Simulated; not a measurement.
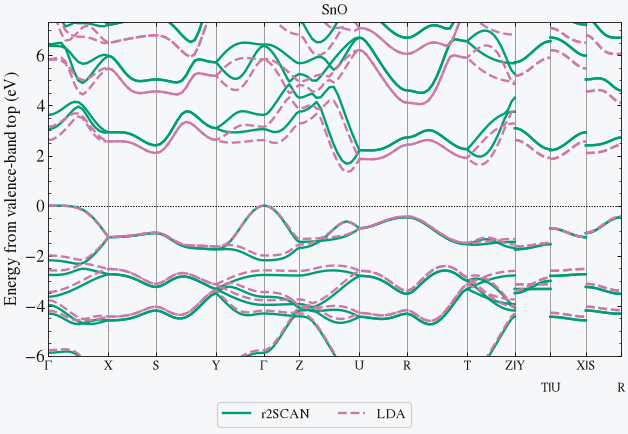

Band structures of SnO, space group Pmn2_1, 4 atoms in the cell (a = 3.36 Å, b = 5.67 Å, c = 4.22 Å, α = 90.00°, β = 90.00°, γ = 90.00°), by two methods on the same cell. Each is counted from its own valence-band top.

**How do the methods compare?**

r2SCAN gives a gap of 1.67 eV along the path and LDA gives a gap of 1.34 eV along the path. Over the top 3 filled bands the two differ by 0.10 eV on average.

Settings. r2SCAN: built-in PAW, no spin polarisation, no spin-orbit coupling, 8×5×6 k mesh, 500 eV cutoff, Fermi-Dirac smearing of 0.05 eV. LDA: built-in PAW, no spin polarisation, no spin-orbit coupling, 8×5×6 k mesh, 420 eV cutoff, Fermi-Dirac smearing of 0.05 eV.

In reduced coordinates of the cell that was run, X is (−0.5, 0, 0), S is (−0.5, 0, −0.5), Y is (0, 0, −0.5), Z is (0, −0.5, 0), U is (−0.5, −0.5, 0), R is (−0.5, −0.5, −0.5) and T is (0, −0.5, −0.5). The cell is at −5 GPa in LDA and −3 GPa in r2SCAN. The PAW data sets were made with another functional. LDA, GGA and most meta-GGA functionals understate gaps. The usual form of SnO is litharge (tetragonal).

Wall-clock times with 4 atoms in the input: LDA band structure, 18 s; r2SCAN band structure, 26 s. They ran on 2 threads of AMD EPYC 7R13 (Zen 3). The times give a sense of scale, and aren't a controlled comparison. The hosts were shared, so the times are rough. The program was a development build.
